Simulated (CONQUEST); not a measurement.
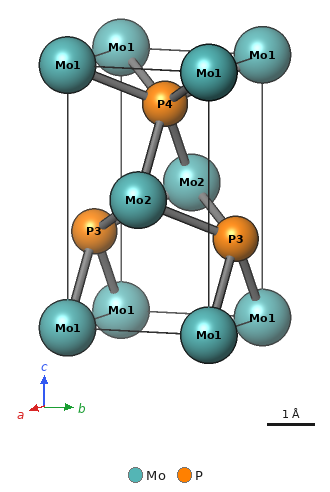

*The starting structure (ball-and-stick view of the cell of the calculation, seen slightly off an axis; atoms are numbered from 1 in the order of the input).*

# Geometry relaxation, with input and output: MoP

The run: geometry relaxation of MoP (Amm2, 4 atoms in the cell). Method and program: Kohn-Sham DFT of a periodic cell, PW91, PseudoDojo NC PBE, no spin polarisation (CONQUEST 1.3).

The structure derives from an entry of the Crystallography Open Database. It belongs to a series of runs on one base structure; here: edges of the box strained at random at fixed volume.

## Input
```
IO.Title MoP
IO.Coordinates coords.dat
IO.FractionalAtomicCoords T
IO.Iprint 2
IO.Iprint_init 1
General.NumberOfSpecies 2
General.PseudopotentialType hamann
General.DistanceUnits A
General.FunctionalType -109134
General.DifferentFunctional T
AtomMove.TypeOfRun cg
AtomMove.FullStress T
Grid.GridCutoff 120
DM.SolutionMethod diagon
Diag.MPMesh T
Diag.GammaCentred T
Diag.MPMeshX 4
Diag.MPMeshY 4
Diag.MPMeshZ 3
Diag.kT 0.00367493
minE.SCTolerance 1e-6
SC.MaxIters 100
IO.AtomChargeOutput T
AtomMove.NumSteps 30
AtomMove.WriteExtXYZ T
AtomMove.OutputFreq 1
AtomMove.WriteXSF F
AtomMove.MaxForceTol 1e-3
AtomMove.CGLineMin safe
IO.DumpChargeDensity T
IO.DumpTotPot T
%block ChemicalSpeciesLabel
1 95.940 Mo
2 30.970 P
%endblock
```

Launch command:
```bash
Conquest
```

## What the program printed
```
Simulation cell dimensions:     3.0988 A  x     3.2618 A  x     5.6800 A

      Atomic coordinates (A )
         Atom         X         Y         Z  Species
            1    0.0000    0.0000    0.0000        1
            2    0.0000    3.0820    5.3668        1
            3    2.9280    0.0000    3.5779        2
            4    2.9280    3.0820    8.9447        2

         Monkhorst-Pack mesh:   4 x   4 x   3 gamma-centred
        This calculation includes non-local pseudopotentials,
         with a maximum core radius of      7.91802317

    Job title: MoP
    Job to be run: CG atomic relaxation

    Ground state search:
      Support functions represented with PAO basis
      1:1 PAO to SF mapping
      Non-spin-polarised electrons
      Solving for the K matrix using diagonalisation
      Using Fermi-Dirac smearing

    Integration grid size:     32 x   32 x   60

    Integration grid spacing:  0.097 A  x 0.102 A  x 0.095 A

    Number of species:  2
    --------------------------------------------------------
    |   #  mass (au)  Charge (e)  SF Rad (A )  NSF  Label  |
    --------------------------------------------------------
    |   1     95.940      14.000        4.383   19  Mo     |
    |   2     30.970       5.000        3.670   13  P      |
    --------------------------------------------------------
          SCF tolerance:                 0.00000100
          SCF iterations:               100

    LibXC version:  6. 2. 2
    Using the GGA functional Perdew & Wang 91
    Using the GGA functional Perdew & Wang 91

           radial cut-off to be used is taken to be max PAO cut-off radius for this species:    7.918023

           greatest ang. mom. for making density from PAOs:  2

           radial cut-off to be used is taken to be max PAO cut-off radius for this species:    6.725484

           greatest ang. mom. for making density from PAOs:  2
    Minimum blocs/proc is      960. Maximum blocs/proc is      960
    set_atom_dens: In set_atomic_density, electrons :      38.000000000000
 matrix_size & matrix_size_padH =           64          64

    Screened ion int: energy:    -121.048883707287 Ha

    cg_run: starting relaxation with safemin line minimisation
    cg_run: Tolerance:   0.0019 Ha/A  Maximum steps:   30
      PulayMixSC: Starting Pulay mixing, A_up =  0.500 A_dn =  0.500
      PulayMixSC: Spin non-polarised calculation.
          Harris-Foulkes Energy            :      -154.635713205743116 Ha
          Free Energy (E-TS)               :      -154.637444105990284 Ha
      PulayMixSC: Pulay iteration     1 residual:              0.52312E-02
          Harris-Foulkes Energy            :      -154.595286034268895 Ha
          Free Energy (E-TS)               :      -154.597038273049549 Ha
      PulayMixSC: Pulay iteration     2 residual:              0.35287E-02
          Harris-Foulkes Energy            :      -154.560511945645231 Ha
          Free Energy (E-TS)               :      -154.562398920609752 Ha
      PulayMixSC: Pulay iteration     3 residual:              0.82747E-03
          Harris-Foulkes Energy            :      -154.559957452034268 Ha
          Free Energy (E-TS)               :      -154.561851612632353 Ha
      PulayMixSC: Pulay iteration     4 residual:              0.20989E-03
          Harris-Foulkes Energy            :      -154.559855464084137 Ha
          Free Energy (E-TS)               :      -154.561751078714622 Ha
      PulayMixSC: Pulay iteration     5 residual:              0.88748E-04
          Harris-Foulkes Energy            :      -154.559834634072132 Ha
          Free Energy (E-TS)               :      -154.561730246070880 Ha
      PulayMixSC: Pulay iteration     6 residual:              0.70098E-05
          Harris-Foulkes Energy            :      -154.559834012069359 Ha
          Free Energy (E-TS)               :      -154.561729959636750 Ha
      PulayMixSC: Pulay iteration     7 residual:              0.83939E-06
      PulayMixSC: Reached SCF tolerance of  0.83939E-06 after      7 iterations
      | Number of electrons      =        38.000037
      | GS Energy as E-(1/2)TS   =      -154.560781985853055 Ha
      | Free Energy as E-TS      =      -154.561729959636750 Ha
      |* Harris-Foulkes energy   =      -154.559834012069359 Ha
      |* DFT total energy        =      -154.559834010263529 Ha

      force: Forces on atoms (Ha/A )
      force:  Atom   X              Y              Z
      force:     1   0.0000000000  -0.0000000000   0.0022682436
      force:     2   0.0000000000  -0.0000000000   0.0022682436
      force:     3  -0.0000000000  -0.0000000000  -0.0024771991
      force:     4   0.0000000000  -0.0000000000  -0.0024771991

      force: Maximum force :        0.00247720(Ha/A ) on atom         3 in z direction
      force: Force Residual:        0.00237502 Ha/A
      force: Total stress:        -17.25432472     0.00000000     0.00000000 GPa
                             0.00000000    -5.13751166     0.00000000
                             0.00000000     0.00000000    -4.34387182
      force: Average pressure:      8.91190273 GPa

      get_E_and_F: Change in energy during last step of electronic optimisation:  0.62200E-06

    GeomOpt - Iter:    0 MaxF:   0.00247720 Ha/A  E:    -154.55983401 Ha dE:     0.00000000 Ha

    cg_run: gamma =   0.00000000

      safemin: seeking bracketing triplet of points

      PulayMixSC: Starting Pulay mixing, A_up =  0.500 A_dn =  0.500
      PulayMixSC: Spin non-polarised calculation.
          Harris-Foulkes Energy            :      -154.559838227293596 Ha
          Free Energy (E-TS)               :      -154.561734483862409 Ha
      PulayMixSC: Pulay iteration     1 residual:              0.42609E-05
          Harris-Foulkes Energy            :      -154.559838053571724 Ha
          Free Energy (E-TS)               :      -154.561734363478593 Ha
      PulayMixSC: Pulay iteration     2 residual:              0.14903E-05
          Harris-Foulkes Energy            :      -154.559838163535687 Ha
          Free Energy (E-TS)               :      -154.561734464449898 Ha
      PulayMixSC: Pulay iteration     3 residual:              0.61601E-06
      PulayMixSC: Reached SCF tolerance of  0.61601E-06 after      3 iterations
      | Number of electrons      =        38.000031
      | GS Energy as E-(1/2)TS   =      -154.560786313992793 Ha
      | Free Energy as E-TS      =      -154.561734464449898 Ha
      |* Harris-Foulkes energy   =      -154.559838163535687 Ha
      |* DFT total energy        =      -154.559838161594257 Ha
      get_E_and_F: Change in energy during last step of electronic optimisation: -0.10996E-06
      PulayMixSC: Starting Pulay mixing, A_up =  0.500 A_dn =  0.500
      PulayMixSC: Spin non-polarised calculation.
          Harris-Foulkes Energy            :      -154.559840797557541 Ha
          Free Energy (E-TS)               :      -154.561737331561943 Ha
      PulayMixSC: Pulay iteration     1 residual:              0.43345E-05
          Harris-Foulkes Energy            :      -154.559840425627556 Ha
          Free Energy (E-TS)               :      -154.561736979062971 Ha
      PulayMixSC: Pulay iteration     2 residual:              0.16239E-05
          Harris-Foulkes Energy            :      -154.559840405959392 Ha
          Free Energy (E-TS)               :      -154.561737014355430 Ha
      PulayMixSC: Pulay iteration     3 residual:              0.99572E-06
      PulayMixSC: Reached SCF tolerance of  0.99572E-06 after      3 iterations
      | Number of electrons      =        38.000028
      | GS Energy as E-(1/2)TS   =      -154.560788710157397 Ha
      | Free Energy as E-TS      =      -154.561737014355430 Ha
      |* Harris-Foulkes energy   =      -154.559840405959392 Ha
      |* DFT total energy        =      -154.559840398425706 Ha
      get_E_and_F: Change in energy during last step of electronic optimisation:  0.19668E-07
      PulayMixSC: Starting Pulay mixing, A_up =  0.500 A_dn =  0.500
      PulayMixSC: Spin non-polarised calculation.
          Harris-Foulkes Energy            :      -154.559843954611068 Ha
          Free Energy (E-TS)               :      -154.561740822055953 Ha
      PulayMixSC: Pulay iteration     1 residual:              0.88085E-05
          Harris-Foulkes Energy            :      -154.559843707168682 Ha
          Free Energy (E-TS)               :      -154.561740812303754 Ha
      PulayMixSC: Pulay iteration     2 residual:              0.41908E-05
          Harris-Foulkes Energy            :      -154.559843352805274 Ha
          Free Energy (E-TS)               :      -154.561740369781603 Ha
      PulayMixSC: Pulay iteration     3 residual:              0.97855E-05
          Harris-Foulkes Energy            :      -154.559843103431803 Ha
          Free Energy (E-TS)               :      -154.561740147645281 Ha
      PulayMixSC: Pulay iteration     4 residual:              0.38764E-05
          Harris-Foulkes Energy            :      -154.559843336917652 Ha
          Free Energy (E-TS)               :      -154.561740431855071 Ha
      PulayMixSC: Pulay iteration     5 residual:              0.54008E-06
      PulayMixSC: Reached SCF tolerance of  0.54008E-06 after      5 iterations
      | Number of electrons      =        38.000033
      | GS Energy as E-(1/2)TS   =      -154.560791884386362 Ha
      | Free Energy as E-TS      =      -154.561740431855071 Ha
      |* Harris-Foulkes energy   =      -154.559843336917652 Ha
      |* DFT total energy        =      -154.559843335807557 Ha
      get_E_and_F: Change in energy during last step of electronic optimisation: -0.23349E-06
      PulayMixSC: Starting Pulay mixing, A_up =  0.500 A_dn =  0.500
      PulayMixSC: Spin non-polarised calculation.
          Harris-Foulkes Energy            :      -154.559837153346450 Ha
          Free Energy (E-TS)               :      -154.561734710537849 Ha
      PulayMixSC: Pulay iteration     1 residual:              0.17102E-04
          Harris-Foulkes Energy            :      -154.559836488323953 Ha
          Free Energy (E-TS)               :      -154.561734299633372 Ha
      PulayMixSC: Pulay iteration     2 residual:              0.83208E-05
          Harris-Foulkes Energy            :      -154.559838335912218 Ha
          Free Energy (E-TS)               :      -154.561736013329380 Ha
      PulayMixSC: Pulay iteration     3 residual:              0.28397E-04
          Harris-Foulkes Energy            :      -154.559836229983716 Ha
          Free Energy (E-TS)               :      -154.561734065936236 Ha
      PulayMixSC: Pulay iteration     4 residual:              0.21118E-05
          Harris-Foulkes Energy            :      -154.559836024156169 Ha
          Free Energy (E-TS)               :      -154.561733921626001 Ha
      PulayMixSC: Pulay iteration     5 residual:              0.10673E-05
          Harris-Foulkes Energy            :      -154.559836069050988 Ha
          Free Energy (E-TS)               :      -154.561733937233839 Ha
      PulayMixSC: Pulay iteration     6 residual:              0.12961E-06
      PulayMixSC: Reached SCF tolerance of  0.12961E-06 after      6 iterations
      | Number of electrons      =        38.000035
      | GS Energy as E-(1/2)TS   =      -154.560785003142399 Ha
      | Free Energy as E-TS      =      -154.561733937233839 Ha
      |* Harris-Foulkes energy   =      -154.559836069050988 Ha
      |* DFT total energy        =      -154.559836069012988 Ha
      get_E_and_F: Change in energy during last step of electronic optimisation: -0.44895E-07

      safemin: Interpolating minimum

      PulayMixSC: Starting Pulay mixing, A_up =  0.500 A_dn =  0.500
      PulayMixSC: Spin non-polarised calculation.
          Harris-Foulkes Energy            :      -154.559844288395766 Ha
          Free Energy (E-TS)               :      -154.561741744590108 Ha
      PulayMixSC: Pulay iteration     1 residual:              0.15554E-04
          Harris-Foulkes Energy            :      -154.559843245045101 Ha
          Free Energy (E-TS)               :      -154.561740480791855 Ha
      PulayMixSC: Pulay iteration     2 residual:              0.53584E-05
          Harris-Foulkes Energy            :      -154.559843755955967 Ha
          Free Energy (E-TS)               :      -154.561740934883488 Ha
      PulayMixSC: Pulay iteration     3 residual:              0.16465E-05
          Harris-Foulkes Energy            :      -154.559843529460096 Ha
          Free Energy (E-TS)               :      -154.561740685130246 Ha
      PulayMixSC: Pulay iteration     4 residual:              0.20976E-05
          Harris-Foulkes Energy            :      -154.559843097248404 Ha
          Free Energy (E-TS)               :      -154.561740260314707 Ha
      PulayMixSC: Pulay iteration     5 residual:              0.81905E-06
      PulayMixSC: Reached SCF tolerance of  0.81905E-06 after      5 iterations
      | Number of electrons      =        38.000037
      | GS Energy as E-(1/2)TS   =      -154.560791678781555 Ha
      | Free Energy as E-TS      =      -154.561740260314707 Ha
      |* Harris-Foulkes energy   =      -154.559843097248404 Ha
      |* DFT total energy        =      -154.559843082617419 Ha

      force: Forces on atoms (Ha/A )
      force:  Atom   X              Y              Z
      force:     1  -0.0000000000   0.0000000000   0.0001419318
      force:     2  -0.0000000000   0.0000000000   0.0001318038
      force:     3   0.0000000000  -0.0000000000  -0.0000829244
      force:     4   0.0000000000  -0.0000000000  -0.0000756273

      force: Maximum force :        0.00014193(Ha/A ) on atom         1 in z direction
      force: Force Residual:        0.00011193 Ha/A
      force: Total stress:        -17.29271378     0.00000000     0.00000000 GPa
                             0.00000000    -4.98605974     0.00000000
                             0.00000000     0.00000000    -4.59584986
      force: Average pressure:      8.95820779 GPa

      get_E_and_F: Change in energy during last step of electronic optimisation:  0.43221E-06
      PulayMixSC: Starting Pulay mixing, A_up =  0.500 A_dn =  0.500
      PulayMixSC: Spin non-polarised calculation.
          Harris-Foulkes Energy            :      -154.559843351152551 Ha
          Free Energy (E-TS)               :      -154.561740438965330 Ha
      PulayMixSC: Pulay iteration     1 residual:              0.82376E-05
          Harris-Foulkes Energy            :      -154.559846304844996 Ha
          Free Energy (E-TS)               :      -154.561743095932997 Ha
      PulayMixSC: Pulay iteration     2 residual:              0.36620E-04
          Harris-Foulkes Energy            :      -154.559843002733970 Ha
          Free Energy (E-TS)               :      -154.561740046790334 Ha
      PulayMixSC: Pulay iteration     3 residual:              0.86497E-06
      PulayMixSC: Reached SCF tolerance of  0.86497E-06 after      3 iterations
      | Number of electrons      =        38.000020
      | GS Energy as E-(1/2)TS   =      -154.560791524762152 Ha
      | Free Energy as E-TS      =      -154.561740046790334 Ha
      |* Harris-Foulkes energy   =      -154.559843002733970 Ha
      |* DFT total energy        =      -154.559842997514096 Ha

      force: Forces on atoms (Ha/A )
      force:  Atom   X              Y              Z
      force:     1  -0.0000000000   0.0000000000  -0.0000016903
      force:     2  -0.0000000000   0.0000000000   0.0000066757
      force:     3   0.0000000000  -0.0000000000  -0.0004578169
      force:     4   0.0000000000  -0.0000000000  -0.0004622925

      force: Maximum force :        0.00046229(Ha/A ) on atom         4 in z direction
      force: Force Residual:        0.00032533 Ha/A
      force: Total stress:        -17.28875674     0.00000000     0.00000000 GPa
                             0.00000000    -5.00889016     0.00000000
                             0.00000000     0.00000000    -4.57770128
      force: Average pressure:      8.95844940 GPa

      get_E_and_F: Change in energy during last step of electronic optimisation:  0.33021E-05
      safemin: exit after    6 iterations with energy     -154.5598430027 Ha

      Simulation cell dimensions:     3.0988 A  x     3.2618 A  x     5.6800 A

      Atomic coordinates (A )
         Atom         X         Y         Z  Species
            1    0.0000   -0.0000    0.0032        1
            2    0.0000    3.0820    5.3700        1
            3    2.9280   -0.0000    3.5744        2
            4    2.9280    3.0820    8.9412        2

    GeomOpt - Iter:    1 MaxF:   0.00046229 Ha/A  E:    -154.55984300 Ha dE:    -0.00000899 Ha

    Force Residual:              0.00032533 Ha/A
    Maximum force:               0.00046229 Ha/A
    Force tolerance:             0.00188973 Ha/A
    Energy change:              -0.00000899 Ha

    GeomOpt converged in    1 iterations
    cg_run: maximum force below threshold:      0.00046 Ha/A

    BIBLIOGRAPHY: Please consider citing the following references in the conquest.bib file

    CONQUEST:         Bowler2002pt, Miyazaki2004, Nakata2020
    Basis:            Bowler2019
    DM:               Bowler:2006xr
    Pseudopotentials: Hamann2013, Bowler2019
    XC references from LibXC:
      J. P. Perdew. In P. Ziesche and H. Eschrig, editors, Proceedings of the 75. WE-Heraeus-Seminar and 21st Annual Internati
      J. P. Perdew, J. A. Chevary, S. H. Vosko, K. A. Jackson, M. R. Pederson, D. J. Singh, and C. Fiolhais.,  Phys. Rev. B 46
      J. P. Perdew. In P. Ziesche and H. Eschrig, editors, Proceedings of the 75. WE-Heraeus-Seminar and 21st Annual Internati
      J. P. Perdew, J. A. Chevary, S. H. Vosko, K. A. Jackson, M. R. Pederson, D. J. Singh, and C. Fiolhais.,  Phys. Rev. B 46

    Warnings written to file Conquest_warnings; please check
```

## File coords.dat
```
    3.0988430000     0.0000000000     0.0000000000
    0.0000000000     3.2618410000     0.0000000000
    0.0000000000     0.0000000000     5.6799660000
4
  0.0000000000   0.0000000000   0.0000000000 1 T T T
  0.0000000000   0.5000000000   0.5000000000 1 T T T
  0.5000000000   0.0000000000   0.3333333330 2 T T T
  0.5000000000   0.5000000000   0.8333333330 2 T T T
```

## File coord_next.dat
```
      5.85596457579211283      0.00000000000000000      0.00000000000000000
      0.00000000000000000      6.16398615478948741      0.00000000000000000
      0.00000000000000000      0.00000000000000000     10.73358014191219922
       4
      0.00000000000000094     -0.00000000000000669      0.00029662367880463     1  T  T  T
      0.00000000000001102      0.49999999999999628      0.50029662367726180     1  T  T  T
      0.49999999999999983     -0.00000000000000317      0.33300938371397598     2  T  T  T
      0.50000000000000011      0.49999999999999828      0.83300938371471489     2  T  T  T
```

## Trajectory as extended XYZ (Å, eV, eV/Å), 2 frames, from step=0 to step=1
```
4
Lattice="3.0988 0.0000 0.0000 0.0000 3.2618 0.0000 0.0000 0.0000 5.6800" Properties=species:S:1:pos:R:3:forces:R:3 step=0 energy=-4205.78734
Mo    0.0000    0.0000    0.0000    0.0000   0.0000   0.0617
Mo    0.0000    1.6309    2.8400    0.0000   0.0000   0.0617
P     1.5494    0.0000    1.8933    0.0000   0.0000  -0.0674
P     1.5494    1.6309    4.7333    0.0000   0.0000  -0.0674
4
Lattice="3.0988 0.0000 0.0000 0.0000 3.2618 0.0000 0.0000 0.0000 5.6800" Properties=species:S:1:pos:R:3:forces:R:3 step=1 energy=-4205.78759
Mo    0.0000    0.0000    0.0017    0.0000   0.0000   0.0000
Mo    0.0000    1.6309    2.8417    0.0000   0.0000   0.0002
P     1.5494    0.0000    1.8915    0.0000   0.0000  -0.0125
P     1.5494    1.6309    4.7315    0.0000   0.0000  -0.0126
```

## Results in brief

```tsv
quantity	value
outcome	converged
space group (tolerance 0.01 Å)	Amm2 (38)
electrons treated	38
free energy	−4205.8392 eV
Fermi energy	−5.474 eV
gap on the k-point mesh	none (metallic)
pressure	8.96 GPa
final volume	57.41 Å³
largest force (length of the vector) at the end	0.013 eV/Å
final cell	a = 3.099 Å, b = 3.262 Å, c = 5.680 Å, α = 90.00°, β = 90.00°, γ = 90.00°
hardware	1 thread of Intel Xeon (Sapphire Rapids), 16 GiB of memory available, shared host
wall time	3.4 min
peak memory	0.82 GiB
```

## Remarks

Settings chosen away from the usual ones: edges of the box strained at random at fixed volume. The settings depart from the standard set-up of this series, which can bear on the numbers. Further notes kept with the run: read_and_write: Functional in input file differs to pseudopotential but proceeding: -109134 101. Points of doubt noted for this run: output prints bohr positions as angstrom; potential of other functional.
